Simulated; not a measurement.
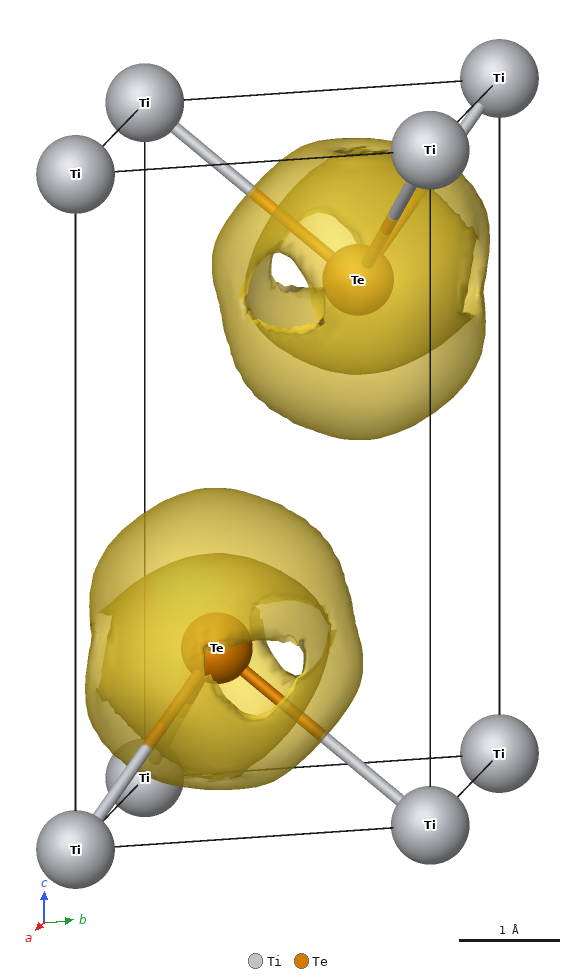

Figure. TiTe$_{2}$. Isosurface of the ELF at 0.6 (yellow), seen at an oblique angle. Core shells and regions of very low density are left out. Sticks mark near contacts.

Space group P-3m1; computed without spin polarisation.

These are results of an electronic-structure code, DFT PBE, scalar-relativistic, plane waves, PAW, not measurements.

What do the ELF domains correspond to?

Answer. The surface consists of two regions wrapped around Te (the valence shell of each), counted in one cell of 3 atoms. Any copies at cell faces, edges or corners count once. Along the contacts the grid gives the following. Ti–Te (2.78 Å): the ELF peaks at about 0.70 in the valence shell of Te, 1.3 Å from its nucleus, and is about 0.60 at the midpoint.

Does the calculation make it a metal, or give it a gap?

Answer. It has no gap at the Fermi level in this calculation; for some compounds with open d or f shells that is a failure of the functional, or of the magnetic order tried, and not a property.

Run time: a run of the PBE cell relaxation behind this (3 atoms in its input) took 2.1 min on one thread of Arm Neoverse V1, with a peak memory of 0.53 GiB. The host was shared with other jobs. The program was a development build.
